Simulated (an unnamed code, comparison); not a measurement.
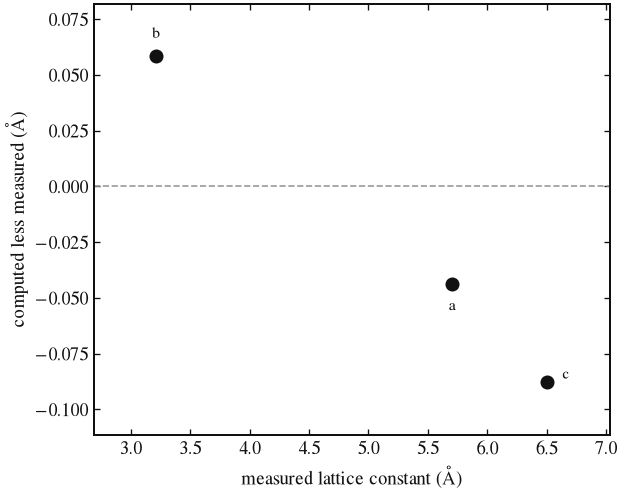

Calculation (unnamed code): density functional and related methods for the ideal system with static nuclei, beside a published experiment.

method PBEsol; wave cutoff 420 eV; k mesh 6x12x6.

Comparison of calculated and measured values of the lattice constant for RhGe (orthorhombic MnP-type), space group Pnma (No. 62). The deviations are plotted against the measured values.

The measurement: single crystal X-ray diffraction; bulk crystal.

The mean deviation, computed less measured, is −0.024 Å and the mean absolute deviation 0.063 Å. The largest miss is that of c: 6.416 computed against 6.504 Å measured. The values, computed (measured): a 5.660 (5.704); b 3.273 (3.215); c 6.416 (6.504).

Caveats: about the measurement of a: measurement temperature not stated; flux-grown crystal; same cell edge in the same Pnma setting; measured at an unstated temperature, computed with static nuclei; about the measurement of b: measurement temperature not stated; flux-grown crystal; same cell edge in the same Pnma setting; measured at an unstated temperature, computed with static nuclei; about the measurement of c: measurement temperature not stated; flux-grown crystal; same cell edge in the same Pnma setting; measured at an unstated temperature, computed with static nuclei.

Notes kept with the whole set of runs made for this paper; some concern runs or levels that aren't shown here:
- The levels differ in their occupations: smearing of 0.1 eV for LDA; smearing of 0.15 eV for PBEsol.
- Plain PBE (with or without D3, U or spin-orbit coupling) is not among the levels shown.
- r2SCAN is not among the levels shown.

Wall times with 8 atoms in the input, where recorded: LDA single point, 8.4 s; PBEsol cell relaxation, 3.8 min; LDA cell relaxation, 4.1 min; PBEsol elastic-constant run, 41 min. They ran on 4 threads of Intel Xeon at 2.5 GHz (Skylake/Cascade Lake). Launch command: `dft run input.yaml --threads 4 --pin off --max-ram 10240MiB --backend cpu --events-out ev --progress --plain --runs-dir out`. Each time covers all that its run computed. The hosts were shared, and the unnamed code was a development build.
